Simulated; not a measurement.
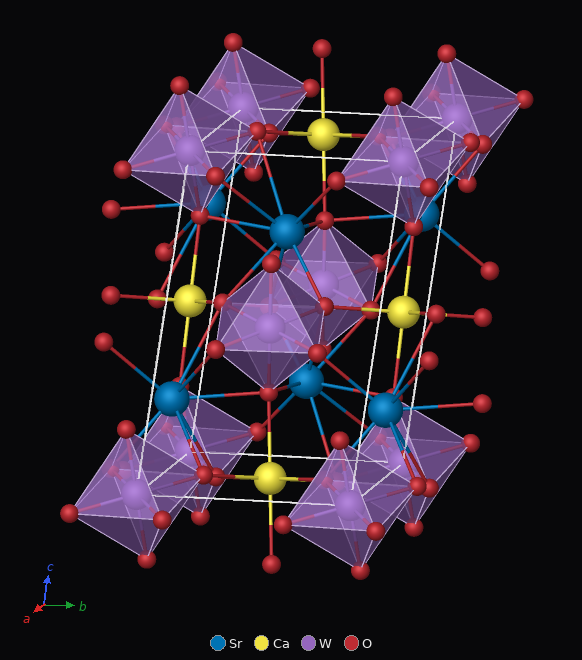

Structure drawing (polyhedral), viewed slightly off an axis. Lines trace the edges of the conventional unit cell. Some atoms of the next cells are drawn as well.

Sr₂CaWO₆, space group P2_1/c (No. 14), a = 5.761 Å, b = 5.874 Å, c = 10.000 Å, α = 90.00°, β = 125.01°, γ = 90.00°. Starting structure: a structure listed in the Materials Project. Earlier steps of the study may have refined or changed the cell and positions. It was run through an electronic-structure code as a DFT input.

This one geometry was computed with an electronic-structure code (DFT, plane waves, PAW) at five levels of theory: r2SCAN, PBE, HSE06, PBE with spin-orbit coupling and PBE0. It was relaxed beforehand with r2SCAN.

### Which level gives the highest pressure at this volume, and what does that say about its equilibrium volume?

Highest: PBE (3.7 GPa) and PBE with spin-orbit coupling (3.6 GPa), which points to the largest equilibrium volume. Lowest, with the smallest volume: HSE06 (-1.0 GPa) and PBE0 (-1.1 GPa). Levels within 0.5 GPa of each other can't be told apart.

### How does the band gap change with the level of theory?

PBE with spin-orbit coupling: a gap of 3.19 eV, indirect; PBE: a gap of 3.24 eV, indirect; r2SCAN: a gap of 3.59 eV, indirect; HSE06: a gap of 4.65 eV, indirect; PBE0: a gap of 5.41 eV, indirect.

### Collect the results in a table.

| level | cutoff (eV) | k-mesh of the run's cell | gap (eV) | pressure (GPa) |
| --- | --- | --- | --- | --- |
| r2SCAN | 500 | 6×4×4 | 3.59 | 0.0 |
| PBE | 420 | 6×4×4 | 3.24 | 3.7 |
| HSE06 | 420 | 4×4×2 | 4.65 | -1.0 |
| PBE with spin-orbit coupling | 420 | 6×4×4 | 3.19 | 3.6 |
| PBE0 | 420 | 4×4×2 | 5.41 | -1.1 |

Gaps are taken on the k-mesh, the band path or extra points of each run.

Time and hardware: 5 timed runs behind this (inputs of 20 atoms) took 12 s to 2.4 min of wall time each (median 24 s), on one NVIDIA H100 GPU, with 2 threads of AMD EPYC 7R13 (Zen 3). Among them: PBE band structure, 12 s; r2SCAN single point, 19 s; PBE0 single point, 2.1 min; HSE06 single point, 2.4 min. Each time covers all that its run computed. The hosts were shared with other jobs. The program was a development build.
